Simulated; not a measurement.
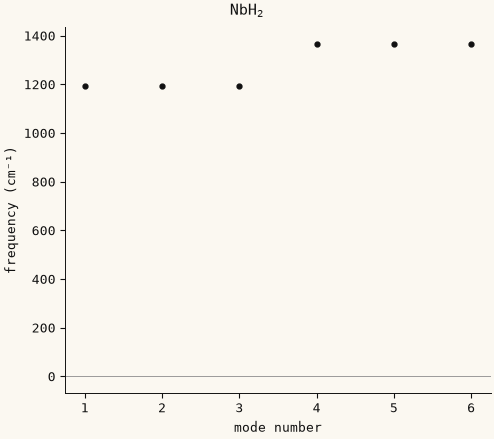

The figure shows the zone-centre optical phonon frequencies (the three acoustic modes are left out) for NbH₂, space group Fm-3m (No. 225).

Starting cell:
```cif
data_structure
_symmetry_space_group_name_H-M 'P 1'
_symmetry_Int_Tables_number 1
_cell_length_a 3.1462
_cell_length_b 3.1462
_cell_length_c 3.1462
_cell_angle_alpha 60.000
_cell_angle_beta 60.000
_cell_angle_gamma 60.000
_cell_volume 22.02
loop_
_atom_site_label
_atom_site_type_symbol
_atom_site_fract_x
_atom_site_fract_y
_atom_site_fract_z
_atom_site_occupancy
Nb1 Nb 0.00000 0.00000 0.00000 1
H1 H 0.25000 0.25000 0.25000 1
H2 H 0.75000 0.75000 0.75000 1
```

Calculation: harmonic phonon frequencies at the zone centre with atoms at rest in the given cell, without the long-range term of polar modes, the three translations left out, imaginary frequencies are negative; plane waves with PAW datasets, Γ-centred k mesh. Level: PBEsol, no spin polarisation.

- wave cutoff: 420 eV
- k mesh: 16×16×16
- occupations: Fermi–Dirac
- smearing width: 0.15 eV
- pressure: 10 GPa
- phonon method: linear response

This calculation gives: highest mode 1366.8 cm⁻¹ and lowest optical mode 1193.5 cm⁻¹.

Now the cell is expanded by 2.8 % in volume, to 7.54 Å³/atom. What happens?

The highest mode falls from 1366.8 to 1324.7 cm⁻¹ (−3.1 %) and the lowest optical mode falls from 1193.5 to 1146.2 cm⁻¹ (−4.0 %). The shift of the highest mode amounts to a Grüneisen parameter of 1.14.

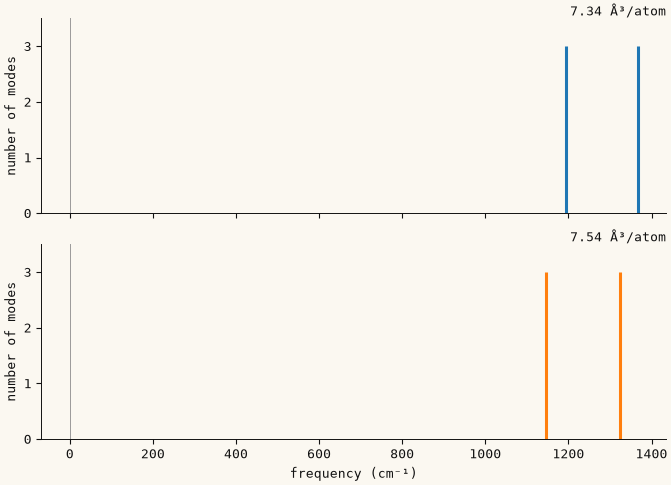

The two results together.

For both, limits of the calculation: metal sensitive to the k mesh.

Timing: two timed runs behind this (PBEsol phonon) needed 25 s of wall time each, on one thread of Arm Neoverse V1. Launch command: `dft run input.yaml --threads 1 --pin off --max-ram 3072MiB --backend cpu --events-out ev --progress --plain --runs-dir out`. The hosts were shared with other jobs. The program was a development build.
